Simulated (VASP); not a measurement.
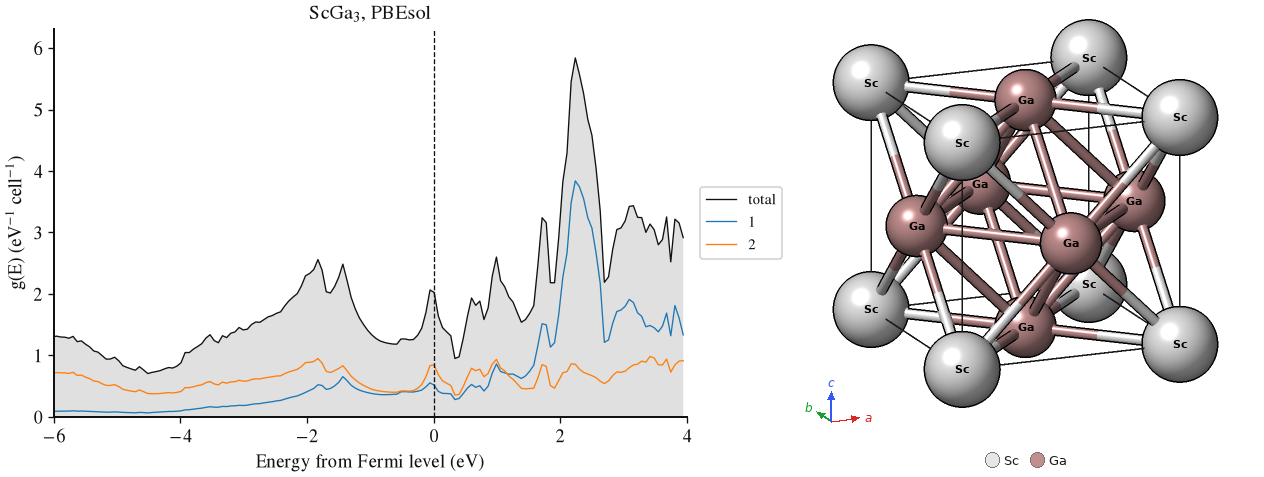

Density of states, beside the structure. Energies are counted from the Fermi level. The partial curves are projected inside the PAW spheres; the rest of the total lies in parts that aren't drawn and between the spheres.

System: ScGa3, space group Pm-3m (No. 221), 4 atoms in the cell; cubic a = 4.049 Å.

VASP 6.6.1; PBEsol, VASP PAW PBE potentials, release 64 (Sc_sv, Ga_d), no spin polarisation, no spin-orbit coupling, 14×14×14 k mesh in the self-consistent step, 520 eV cutoff, Gaussian smearing of 0.1 eV.

Assign each number in the legend. The candidates: Ga, Sc.

Answer. 1 is Sc; 2 is Ga.

Metal or insulator, and how many states lie at the Fermi level?

Answer. It is a metal. The density of states at the Fermi level is about 1.7 per eV and cell (mean within 0.25 eV), or 0.42 per atom.

The density of states was taken on a 21×21×21 mesh with the tetrahedron method. The PAW data sets were made with another functional. The cell was derived from a database entry in an earlier step, so it needn't be the measured one.

Run time: the VASP run behind this (4 atoms in its input) took 5.1 min of wall time on one MPI rank of Intel Xeon Platinum 8488C (Sapphire Rapids). The command was `mpirun -np 1 vasp_std > vasp.out`. The host was shared with other jobs, which can slow a run.
